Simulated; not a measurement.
# Fe: what the fields show

The calculation's input:

```
crystal:
  lattice:
    - [2.5670412887, 0.0, 0.0]
    - [-1.2835206444, 2.2231229686, 0.0]
    - [0.0, 0.0, 8.3865575234]
  atoms:
    - { symbol: Fe, position: [0.0, 0.0, 0.0], spin: 2.92 }
    - { symbol: Fe, position: [0.3333333333, 0.6666666667, 0.25], spin: 2.88 }
    - { symbol: Fe, position: [0.0, 0.0, 0.5], spin: 2.92 }
    - { symbol: Fe, position: [0.6666666667, 0.3333333333, 0.75], spin: 2.88 }
basis:
  ecutwfc: 420
kpoints:
  mp_grid: { grid: [18, 18, 6] }
hamiltonian:
  xc: pbe
scf:
  occupations: { method: gaussian, width: 0.1 }
output:
  forces: true
  stress: true
  eigenvalues: true
  populations: true
  write_density: true
  write_potential: true
  elf: true
  volumetric_format: npy
magnetization:
  spin_polarized: true
relax:
  adjacent_minimum: "off"
  f_tol: 0.01
  max_steps: 60
  cell: { stress_tol: 0.1 }
```

Command:

```sh
dft run input.yaml --threads 1 --pin off --max-ram 2560MiB --backend cpu --events-out ev --progress --plain --runs-dir out
```

Below, planes, directions and counts refer to the conventional cell (a = 2.53 Å, b = 2.53 Å, c = 8.66 Å, α = 90.00°, β = 90.00°, γ = 120.00°).

The fields are those of the relaxed geometry.

Space group P6₃/mmc; a cell that goes back to a database of computed crystals (as listed there, or changed since), not necessarily the ambient phase; spin-polarised.

These are results of an electronic-structure code, DFT PBE, scalar-relativistic, plane waves, PAW, not measurements.

In a PAW calculation such maps are meaningful between the atoms, not at the nuclei.

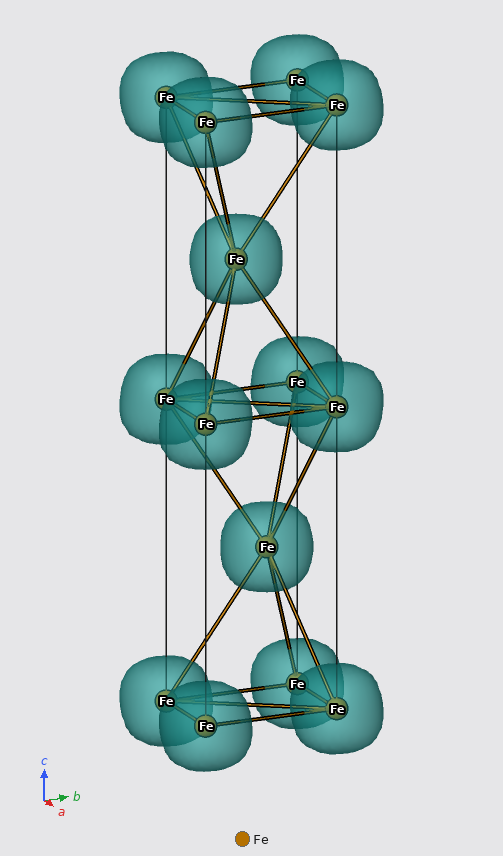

Figure 1. Isosurface of the magnetisation density (up minus down) at +0.5 e/Å³ (teal), seen at an oblique angle. Sticks mark near contacts.

Question: Where is the spin, and how is it ordered?

Answer: The largest spin moments sit on Fe: +2.6 μB (×4) in one cell of 4 atoms: parallel moments (a ferromagnetic arrangement) in this solution. The cell of the calculation (4 atoms) carries 10.3 μB of net spin moment.

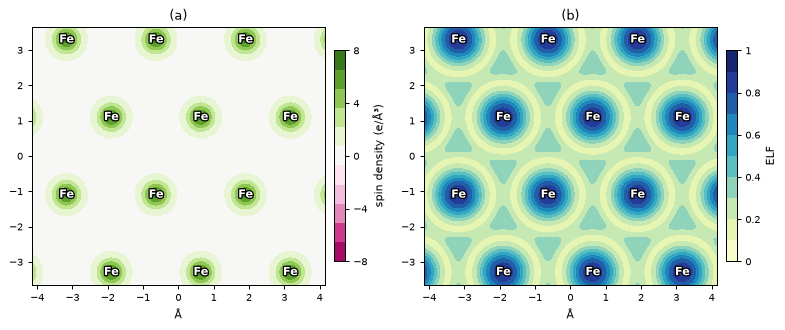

Figure 2. (a) spin density (up minus down); (b) ELF on the (001) plane of the conventional cell.

Question: Interpret the plot.

Answer:
- Atoms in the plane: Fe.
- Fe–Fe (2.53 Å): the ELF is about 0.25 at the midpoint; no localised pair shows between them.
- The features right at Fe lie inside the PAW spheres, where the map follows smoothed inner orbitals and isn't to be read closely.

Question: Does the calculation give a band gap?

Answer: It is metallic or semimetallic at this level of theory: no gap opens.

Cost: the PBE cell relaxation behind this (4 atoms in its input) took 6.1 min (wall time) on one thread of Arm Neoverse V2, with a peak memory of 0.72 GiB. The host was shared with other jobs. The program was a development build.
